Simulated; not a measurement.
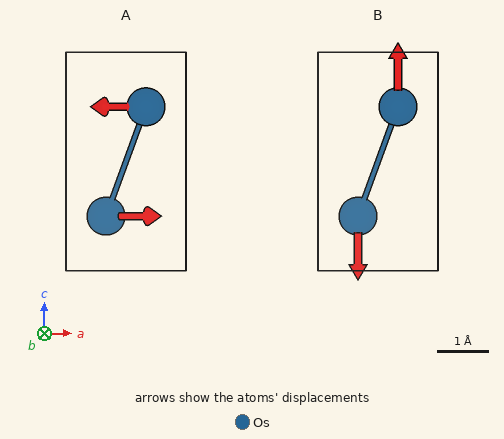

Modes of crystalline Os, space group P6₃/mmc (No. 194), at the zone centre (one member of each degenerate set). The red arrows are the displacements of the atoms (eigenvector over the root of the mass), of arbitrary overall length and sign. A ball-and-stick model of the cell of the calculation, seen along the b axis.

All numbers below come from DFT PBE, scalar-relativistic, plane waves, PAW.

The frequencies depend somewhat on the k-mesh and the smearing.

### Give the symmetry species and the selection rules of each.

A is E₂g, Raman-active by symmetry (162 cm⁻¹). B is B₁g, silent by symmetry (neither infrared- nor Raman-active) (211 cm⁻¹). The crystal has a centre of inversion, so no mode is both. In a metal the free carriers screen the infrared response.

Run time: the PBE phonon run behind this took 78 s of wall time on one thread of Intel Xeon Platinum 8375C (Ice Lake), with a peak memory of 1.2 GiB. The host was shared, so the time is rough. The program was a development build.
